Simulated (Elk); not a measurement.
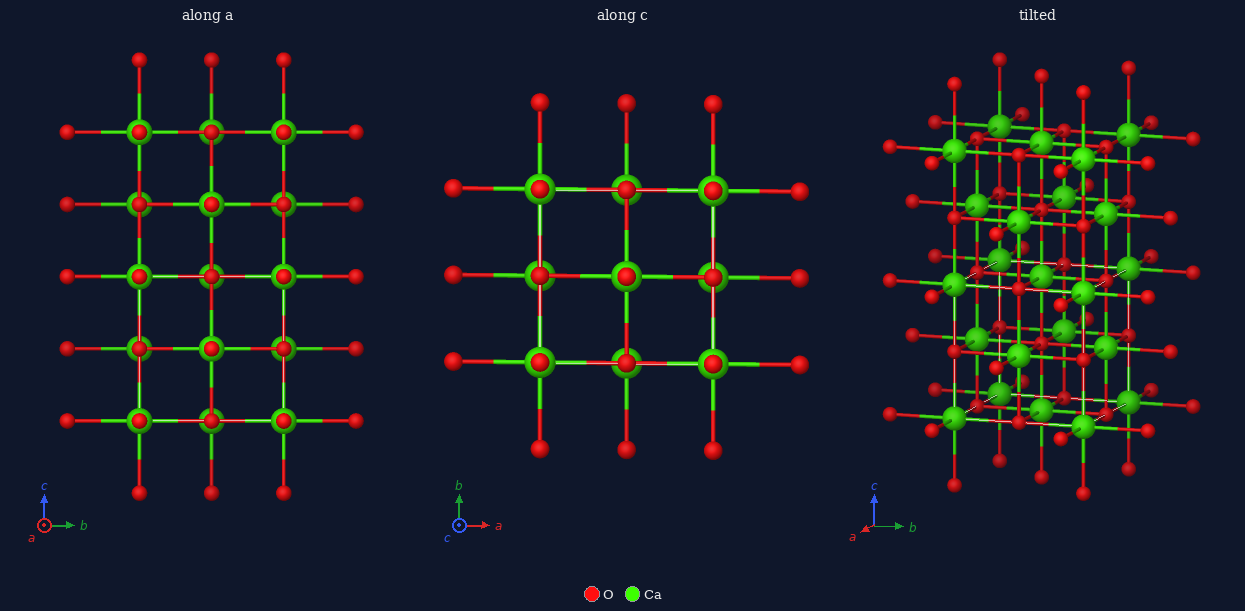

Ball-and-stick representation of a periodic structure, projected along the a axis, along the c axis and slightly off an axis. A 1×1×2 array of cells is drawn; the drawn cell (a repeat of the simulation cell) has the solid edges. A few atoms beyond the faces are included. Cell: a = 4.898 Å, b = 4.898 Å, c = 4.898 Å, α = 90.00°, β = 90.00°, γ = 90.57°.

- The compound is CaO.
- Strictly the space group is Immm (No. 71, within 0.01 Å). It is a distorted form of a face-centred cubic structure, space group Fm-3m (No. 225) within 0.25 Å: rock salt (NaCl type).
- In the cell are 4 Ca, 4 O, which makes 4 formula units.
- Around each O lie six Ca in an octahedral arrangement at about 2.4 Å. Each Ca has six O in an octahedral arrangement at about 2.4 Å.
- The bonds build a three-dimensional framework.

Origin of the cell: a measured structure from the Crystallography Open Database. The cell was then strained or its atoms displaced on purpose. It went into a calculation with Elk.

Timing: the Elk run behind this (2 atoms in its input) took 93 s of wall time on one thread (processor not recorded).
